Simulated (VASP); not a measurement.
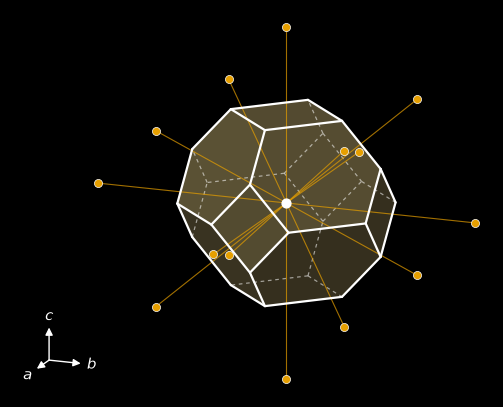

For ZrSiO4, an entry of the Crystallography Open Database, as set up for an electronic-structure calculation: the Wigner–Seitz cell of the crystal's lattice, with lines to the lattice points that define its faces. Symmetry computed with spglib at a tolerance of 0.002 Å; standard conventional cell.

a = 6.607 Å, b = 6.607 Å, c = 5.982 Å, α = 90.00°, β = 90.00°, γ = 90.00°; lattice centring I.

Question: Describe the polyhedron.

Answer: A truncated octahedron: 14 faces (6 with 4 edges, 8 with 6 edges), 36 edges, 24 vertices. Its volume is that of the primitive cell, 130.6 Å³.

Question: Which lattice vectors do the faces bisect?

Answer:
```csv
example,length (Å),faces,edges of each,area (Å²)
1/2 a + 1/2 b + 1/2 c,5.55,8,6,13.2
c,5.98,2,4,7.6
a,6.61,4,4,4.0
```

The PBE single point behind this (12 atoms in its input) needed 5.1 min of wall time on one MPI rank of Intel Xeon Platinum 8375C (Ice Lake). Command: `mpirun -np 1 vasp_std > vasp.out`. The host was shared, so the time is rough.
